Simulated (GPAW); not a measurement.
# TiSi (Amm2) in GPAW: notebook

One crystal, TiSi, is run at these levels: PBEsol; tasks: single point.

Program: GPAW 26.7.0. These are calculated values, not measurements. Logs are shortened: lines on timing, memory, paths and dates and some standing lists are left out, and cuts for length are marked. The log counts tension as positive stress, the text compression.

## 1. The crystal as given

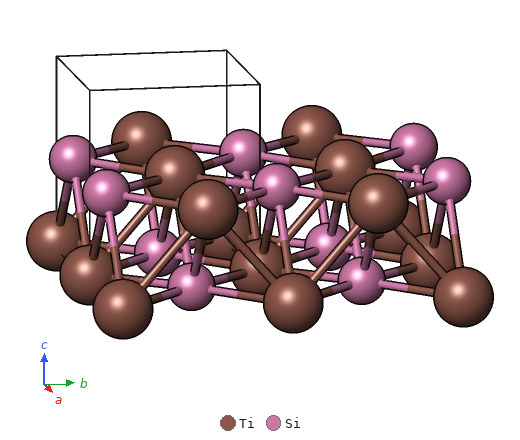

The structure, seen slightly off an axis (titanium brown, silicon pink).

The cell comes from a database or a generator and needn't be the stable form of this composition.

## 2. Single point, PBEsol, 14.10 Å³/atom

File run.py:

```python
from ase import Atoms
from ase.dft.bandgap import bandgap
from ase.io import write
from ase.units import GPa
from gpaw import GPAW, PW, setup_paths

setup_paths.insert(0, '.')

atoms = Atoms(['Ti', 'Si'],
              cell=[[3.798949, 0.0, 0.0],
                    [0.0, 1.806697, 2.05390176],
                    [0.0, -1.806697, 2.05390176]],
              scaled_positions=[[0.0, 0.044836, 0.044836],
                                [0.5, 0.556664, 0.556664]],
              pbc=True)

calc = GPAW(mode=PW(600),
            xc='PBEsol',
            kpts={'size': (7, 10, 10), 'gamma': True},
            occupations={'name': 'fermi-dirac', 'width': 0.05},
            nbands=18,
            convergence={'density': 1e-05, 'energy': 1e-05},
            maxiter=150,
            txt='gpaw.txt')
atoms.calc = calc
energy = atoms.get_potential_energy()
forces = atoms.get_forces()
stress = atoms.get_stress()
calc.write('gs.gpw')
write('result.traj', atoms)
print(f'Energy: {energy:.6f} eV')
print('Forces (eV/A):')
print(forces.round(4))
print('Stress (GPa):', (stress / GPa).round(3))
print('Fermi level:', round(calc.get_fermi_level(), 4), 'eV')
print(f'Gap: {bandgap(calc)[0]:.4f} eV, direct: {bandgap(calc, direct=True)[0]:.4f} eV')
```

Potentials or basis: PAW data sets generated in the run's folder for this functional, pw.

Run with:

```sh
> gpaw-setup -f PBEsol Si Ti
> OMP_NUM_THREADS=1 python run.py
```

gpaw.txt:

```text
__  _  _
 | _ |_)|_||  |
 |__||  | ||/\| - 26.7.0

Input parameters:
  mode=PW(ecut=600.0),
  convergence={'density': 1e-05, 'energy': 1e-05},
  kpts=MonkhorstPack(size=(7, 10, 10), gamma=True),
  maxiter=150,
  nbands=18,
  occupations=Occupations(name='fermi-dirac', width=0.05),
  xc=XC(name='PBEsol')

Diagonalizing LCAO Hamiltonian
Converting LCAO to pw mode

           Si

       Ti

Atoms  # Å, Bohr magnetons
|   | symbol |        x |         y |        z |    initial magnetic moments |
|---|--------|----------|-----------|----------|-----------------------------|
| 0 |     Ti | 0.000000 | -0.000000 | 0.184177 | ( 0.0000,  0.0000,  0.0000) |
| 1 |     Si | 1.899474 |  0.000000 | 2.286666 | ( 0.0000,  0.0000,  0.0000) |

Unit cell  # Å
| periodic |        x |         y |        z |  lengths |    angles |
|----------|----------|-----------|----------|----------|-----------|
|      yes | 3.798949 |  0.000000 | 0.000000 | 3.798949 | 82.672391 |
|      yes | 0.000000 |  1.806697 | 2.053902 | 2.735446 | 90.000000 |
|      yes | 0.000000 | -1.806697 | 2.053902 | 2.735446 | 90.000000 |

Number of symmetries: 4
Symmetry operations  # r_c * U_cc + t_c -> r_c
|   | kind |            matrix            |
|---|------|------------------------------|
| 0 |  E   |  1, 0, 0,  0, 1, 0,  0, 0, 1 |
| 1 |  σ   |  1, 0, 0,  0, 0, 1,  0, 1, 0 |
| 2 |  σ   | -1, 0, 0,  0, 1, 0,  0, 0, 1 |
| 3 |  C2  | -1, 0, 0,  0, 0, 1,  0, 1, 0 |

BZ-sampling:
  Number of BZ points: 700
  Number of IBZ points: 124

  Monkhorst-Pack size: [7, 10, 10]
  Monkhorst-Pack shift: [0.0, 0.05, 0.05]

K-points  # in reciprocal-cell coordinates
|     |                                coordinates |     weight |
|-----|--------------------------------------------|------------|
|   0 | (  0.00000000,   0.00000000,   0.00000000) | 0.00142857 |
|   1 | (  0.00000000,   0.10000000,  -0.10000000) | 0.00285714 |
|   2 | (  0.00000000,   0.10000000,   0.00000000) | 0.00571429 |
|   3 | (  0.00000000,   0.10000000,   0.10000000) | 0.00285714 |
|   4 | (  0.00000000,   0.20000000,  -0.20000000) | 0.00285714 |
|   5 | (  0.00000000,   0.20000000,  -0.10000000) | 0.00571429 |
|   6 | (  0.00000000,   0.20000000,   0.00000000) | 0.00571429 |
|   7 | (  0.00000000,   0.20000000,   0.10000000) | 0.00571429 |
|   8 | (  0.00000000,   0.20000000,   0.20000000) | 0.00285714 |
|   9 | (  0.00000000,   0.30000000,  -0.30000000) | 0.00285714 |
| ... |                                            |            |
| 123 | (  0.42857143,   0.50000000,   0.50000000) | 0.00285714 |

Plane wave coefficients: 957
Cutoff: 600.0 eV

Spin-components: 1 (collinear spins)
Bands:           18
Projectors:      11
Spin-degeneracy: 2
Datatype:        complex128

Parallelization:
  kpt:    1
  domain: 1
  band:   1

Density:
  Valence electrons: 16.0
  Components: 1
  Grid points: [24 16 16]
  Charge: 0.0  # |e|

Potential:
  Grid points: [24 16 16]

species:
  Ti:
    name:    Titanium
    Z:       22.0
    valence: 12
    core:    10
    charge:  0.0  # [|e|]
    compensation charges:
      type: gauss
      rc: 0.38  # [Å]
      lmax: 2
    cutoffs:
      filter: 2.23  # [Å]
      core: 1.02  # [Å]
    projectors
    | kind |    occ | energy [eV] | rcut [Å] |
    |------|--------|-------------|----------|
    |   3s |  2.000 |     -62.441 |    1.270 |
    |   4s |  2.000 |      -4.477 |    1.270 |
    |   3p |  6.000 |     -38.776 |    1.058 |
    |   4p |  0.000 |      -1.449 |    1.058 |
    |   3d |  2.000 |      -4.275 |    1.058 |
    |    d |        |      22.937 |    1.058 |

    Using partial waves for Ti as LCAO basis

  Si:
    name:    Silicon
    Z:       14.0
    valence: 4
    core:    10
    charge:  0.0  # [|e|]
    compensation charges:
      type: gauss
      rc: 0.33  # [Å]
      lmax: 2
    cutoffs:
      filter: 1.86  # [Å]
      core: 2.06  # [Å]
    projectors
    | kind |    occ | energy [eV] | rcut [Å] |
    |------|--------|-------------|----------|
    |   3s |  2.000 |     -10.768 |    1.058 |
    |   3p |  2.000 |      -4.057 |    1.058 |
    |    s |        |      16.444 |    1.058 |
    |    p |        |      23.155 |    1.058 |
    |    d |        |       0.000 |    1.058 |

    Using partial waves for Si as LCAO basis

Reference energy: -31069.444358  # eV

eigensolver:
  PPCG
  Converge bands: occupied
  niter=2

density mixing:
  MSR1-Mixer
  Pratt-step length: 0.05
  Maximum mixing coefficient: 0.75
  Old densities: 10
  SVD Regularization: 0.005
  Good broyden scale: 1.0
  Trust region scale: 1.0
  Backstep threshold: 4.0
  History deletion threshold: 6.0
  Fourier metric: weight=20.0, sigma=0.015

occupation numbers:
  Fermi-Dirac:
    width: 0.0500  # eV

poisson solver:
  ecut: 4800.0  # eV

xc functional:
  name: PBEsol with 2 nearest neighbor stencil

convergence criteria:
- Maximum integral of absolute [dens]ity change: 1e-05 electrons / valence electron
- Maximum [total energy] change in last 3 cyles: 1e-05 eV / valence electron
- Maximum integral of absolute [eigenst]ate change: 4e-08 eV^2 / valence electron
maximum number of iterations: 150

SCF iterations
|iter     | |      energy | eigst |  dens |
|---------|-|-------------|-------|-------|
|iter:   1| |  -14.293543 | +0.25 |       |
|iter:   2| |  -14.263327 | -2.74 | -1.24 |
|iter:   3| |  -14.139537 | -1.89 | -1.27 |
|iter:   4| |  -14.145378 | -2.90 | -1.84 |
|iter:   5| |  -14.140942 | -3.48 | -2.11 |
|iter:   6| |  -14.141410 | -4.35 | -2.42 |
|iter:   7| |  -14.141414 | -6.59 | -3.60 |
|iter:   8| |  -14.141415c| -7.50c| -4.02 |
|iter:   9| |  -14.141415c| -7.86c| -4.89 |
|iter:  10| |  -14.141415c| -8.87c| -5.92c|

Converged in 10 steps
Energy contributions relative to reference atoms: (reference = -31069.444358)

Energy contributions:
  Kinetic:          13.896629
  Coulomb:         -10.918257
  Zero:             -0.036218
  External:          0.000000
  Xc:              -17.079084
  Entropy:          -0.008969
  Spinorbit:         0.000000
  ----------------------------
  Free energy:     -14.145899
  Extrapolated:    -14.141415

dipole moment: (-12.089629, -0.000000, -10.549024)  # |e|*Ang

Fermi level: 10.249
Eigenvalues  # (at kpt = [0.000, 0.000, 0.000])
| band index |      eig [eV] | occ [0-2] |
|------------|---------------|-----------|
|          0 |       -46.137 |     2.000 |
|          1 |       -22.678 |     2.000 |
|          2 |       -22.206 |     2.000 |
|          3 |       -22.088 |     2.000 |
|          4 |        -1.751 |     2.000 |
|          5 |         7.668 |     2.000 |
|          6 |         8.379 |     2.000 |
|          7 |         8.987 |     2.000 |
|          8 |        12.063 |     0.000 |
|          9 |        12.652 |     0.000 |
|         10 |        13.433 |     0.000 |
|         11 |        15.792 |     0.000 |
|         12 |        16.441 |     0.000 |
|         13 |        16.755 |     0.000 |
|         14 |        18.682 |     0.000 |
|         15 |        23.171 |     0.000 |
|        ... |               |           |
|         17 |        27.396 |     0.000 |

No gap
No difference between direct/indirect transitions

Forces  # eV/Ang
|       x |        y |        z |
|---------|----------|----------|
| 0.00000 | -0.00000 |  0.07032 |  # Ti   0
| 0.00000 |  0.00000 | -0.07030 |  # Si   1

Stress tensor  # eV/Ang^3
|         x |        y |         z |
|-----------|----------|-----------|
| -0.003871 | 0.000000 |  0.000000 |
|  0.000000 | 0.002264 |  0.000000 |
|  0.000000 | 0.000000 | -0.005747 |

# Writing to gs.gpw (mode='')
```

It took 18 s on 1 thread of Intel Xeon 6975P-C (Granite Rapids), shared host; peak memory 0.18 GiB.

Results:

* Free energy: -14.1459 eV
* Pressure: 0.4 GPa
* Largest force: 0.070 eV/Å
* Band gap on the k mesh: none (metal or under the smearing width)

Caveat: the density grid can change from cell to cell, which puts small steps into energies and stress.

## 3. Single point, PBEsol, 14.39 Å³/atom

Edit run.py of step 2 so:

```diff
@@ -10,4 +10,4 @@
               cell=[[3.798949, 0.0, 0.0],
-                    [0.0, 1.806697, 2.05390176],
-                    [0.0, -1.806697, 2.05390176]],
+                    [0.0, 1.806697, 2.09669138],
+                    [0.0, -1.806697, 2.09669138]],
               scaled_positions=[[0.0, 0.044836, 0.044836],
```

Potentials or basis: PAW data sets generated in the run's folder for this functional, pw.

Run with:

```sh
> gpaw-setup -f PBEsol Si Ti
> OMP_NUM_THREADS=1 python run.py
```

Wall time 18 s (1 thread of Intel Xeon 6975P-C (Granite Rapids), shared host); peak memory 0.19 GiB.

The run converged. Its results:

| Quantity | Value |
| --- | --- |
| Free energy | -14.1459 eV |
| Pressure | -2.0 GPa |
| Largest force | 0.055 eV/Å |
| Band gap on the k mesh | none (metal or under the smearing width) |

Caveat: the density grid can change from cell to cell, which puts small steps into energies and stress.
